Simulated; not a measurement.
System: Ge2Sb2Te5, space group P-3m1 (No. 164), 9 atoms in the cell.

```cif
data_structure
_symmetry_space_group_name_H-M 'P-3m1'
_symmetry_Int_Tables_number 164
_cell_length_a 4.2427
_cell_length_b 4.2427
_cell_length_c 17.3182
_cell_angle_alpha 90.000
_cell_angle_beta 90.000
_cell_angle_gamma 120.000
_cell_volume 269.97
loop_
_atom_site_label
_atom_site_type_symbol
_atom_site_symmetry_multiplicity
_atom_site_Wyckoff_symbol
_atom_site_fract_x
_atom_site_fract_y
_atom_site_fract_z
_atom_site_occupancy
Ge1 Ge 2 d 0.33333 0.66667 0.90091 1
Sb1 Sb 2 c 0.00000 0.00000 0.68796 1
Te1 Te 1 a 0.00000 0.00000 0.00000 1
Te2 Te 2 d 0.66667 0.33333 0.80518 1
Te3 Te 2 d 0.33333 0.66667 0.58974 1
```

Level of theory: DFT, PBE, plane waves, PAW, no spin polarisation, 12×12×2 k mesh, Fermi-Dirac smearing of 0.02 eV.

What will the band structure look like? The path is Γ–M–K–Γ–A–L–H–A|L–M|H–K.

The bands leave a gap. The gap along this path is 0.41 eV, from the valence-band top at Γ to the conduction-band bottom between A and L; the smallest direct gap, at Γ, is only slightly larger at 0.45 eV. The top valence level at Γ is a single band, not degenerate (spin aside). The direct gaps are 0.68 eV at A, 1.05 eV at L and 1.36 eV at M.

Spin-orbit coupling is left out, which matters for Te and Sb.

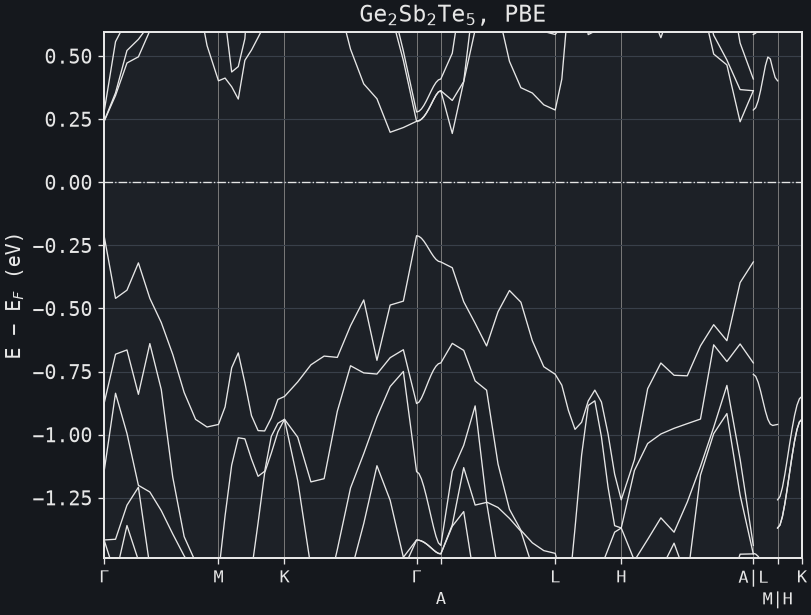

Band structure. Energies are counted from the Fermi level.

The PBE band structure behind this (9 atoms in its input) took 37 s of wall time on 2 threads of AMD EPYC 7R13 (Zen 3), with a peak memory of 1.3 GiB. Command: `dft run input.yaml --threads 2 --pin off --max-ram 29491MiB --backend cpu --events-out ev --progress --plain --runs-dir out`. The host was shared, so the time is rough. The program was a development build.
